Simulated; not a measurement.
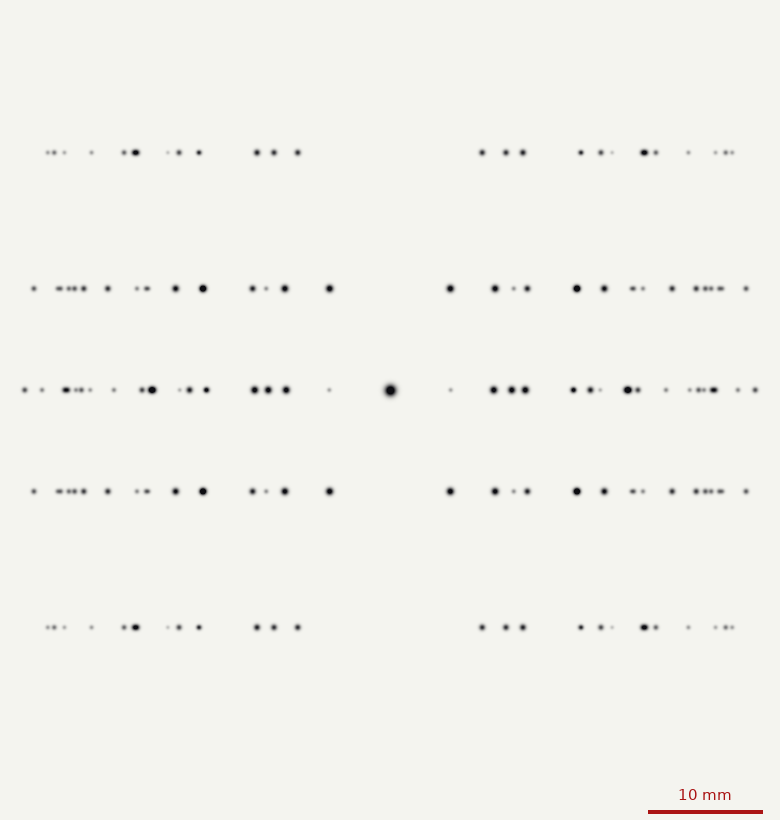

Simulated X-ray rotation photograph: Mo Kα radiation (λ = 0.7107 Å), cylindrical film of radius 30.0 mm unrolled, rotation axis vertical and normal to the beam, kinematic intensities without Lorentz or polarisation factors, the film spanning ±63° about the beam; spots down to d = 0.67 Å.

**Measure the layer lines and find the identity period along the axis.**

The first layer line lies 9.0 mm from the equator, so tan ν = 0.299, sin ν = 0.287 and the period is λ/sin ν = 2.48 Å. Further lines follow at 21.0 mm.

The crystal is Cu, space group Cmcm (No. 63), a = 2.44 Å, b = 7.95 Å, c = 2.48 Å. Structure: the geometry relaxed with DFT r2SCAN, scalar-relativistic, plane waves, PAW.

**About which axis was it rotated?**

About [001], whose length in the conventional cell is 2.478 Å. The period alone comes close to that of [100] as well.

Cost: the r2SCAN cell relaxation behind this (2 atoms in its input) took 6.6 min (wall time) on one thread (processor not recorded). The program was a development build.
